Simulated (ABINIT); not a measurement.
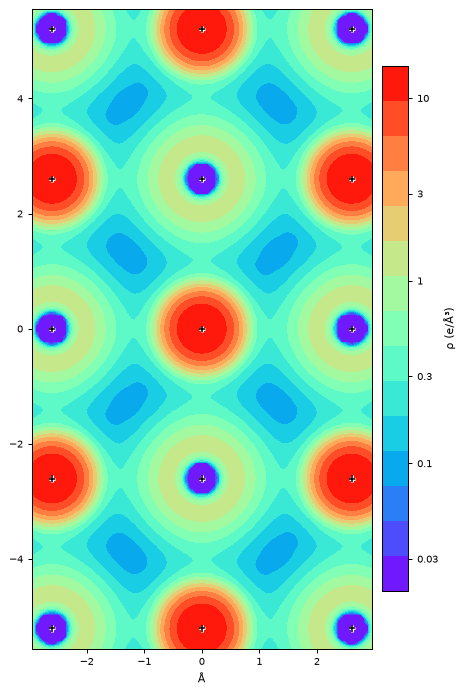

The valence electron density on a plane through atoms (crosses mark nuclei in the plane).

Theory: ABINIT, Kohn-Sham DFT of a periodic cell, LDA, JTH PAW LDA v2.0.

Candidates:
A. ZrSe₂, a = 3.80 Å, b = 3.80 Å, c = 6.19 Å, α = 90.00°, β = 90.00°, γ = 120.00°. Space group P-3m1; computed pressure about −3 GPa in this cell.
B. MnS, a = 5.21 Å, b = 5.21 Å, c = 5.21 Å, α = 90.00°, β = 90.00°, γ = 90.00°. Space group Fm-3m; computed pressure about −13 GPa in this cell; spin-polarised.
C. SnAs, a = 5.68 Å, b = 5.68 Å, c = 5.68 Å, α = 90.00°, β = 90.00°, γ = 90.00°. Space group Fm-3m.

Q: Which candidate gave the map?

A: Candidate B: MnS on the (100) plane of the conventional cell, which holds Mn and S. Mn–S (2.60 Å): the density is about 0.31 e/Å³ at the midpoint.

Wall-clock times: LDA single point (2 runs, 2 to 3 atoms), 7.8 to 18 s each; LDA band structure (2 atoms), 2.8 min. They ran on one thread of Arm Neoverse V1 or Arm Neoverse V2. This isn't a like-for-like benchmark. The hosts were shared with other jobs.
